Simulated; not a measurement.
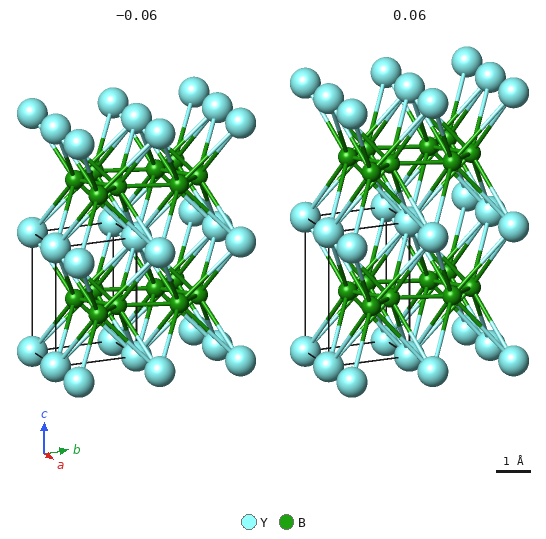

Crystalline YB2 (set up in P6/mmm), under strain along c alone (the other axes held, atoms fixed by symmetry), with energies (extrapolated to zero smearing) counted from the relaxed crystal, which is the row at zero. The picture shows the first and the last member. A ball-and-stick model of the cell of the calculation, repeated 2 × 2 × 2 with one cell outlined, seen slightly off an axis.

Computed with an electronic-structure code: DFT PBEsol, scalar-relativistic, plane waves, PAW. Settings: plane-wave cutoff 420 eV; k-point mesh 15 × 15 × 12; occupations gaussian; smearing width 0.1 eV; no spin polarisation.

| strain | energy (meV/atom) | a (Å) | c (Å) |
| --- | --- | --- | --- |
| −0.06 | 51.29 | 3.273 | 3.596 |
| −0.04 | 21.92 | 3.273 | 3.673 |
| −0.02 | 5.22 | 3.273 | 3.749 |
| 0.0 | 0.00 | 3.273 | 3.826 |
| 0.02 | 4.96 | 3.273 | 3.902 |
| 0.04 | ? | ? | ? |
| 0.06 | 41.39 | 3.273 | 4.055 |

Question: Fill in the missing row.

Answer: A parabola through three neighbouring rows (0.0, 0.02, 0.06) gives, with Lagrange weights, (−0.3333)(0.00) + (1.0000)(4.96) + (0.3333)(41.39) = 18.76 meV/atom. The calculation gives 19.01 meV/atom (a = 3.273 Å, c = 3.979 Å). The estimate is 0.25 meV/atom too low. From the first member to the last: Y–Y 3.596 → 4.055 Å, B–Y 2.608 → 2.772 Å.

The whole series:

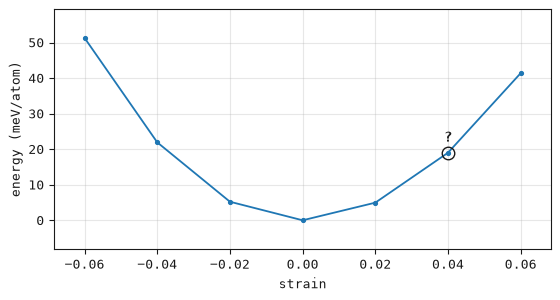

Timing: 7 of the runs behind this (PBEsol single point; inputs of 3 atoms) took 2.3 to 6.5 s of wall time each (median 2.4 s), on one thread (processor not recorded). Launch command of the longest: `dft run input.yaml --threads 1 --pin off --max-ram 1331MiB --backend cpu --events-out ev --progress --plain --runs-dir out`. The program was a development build.
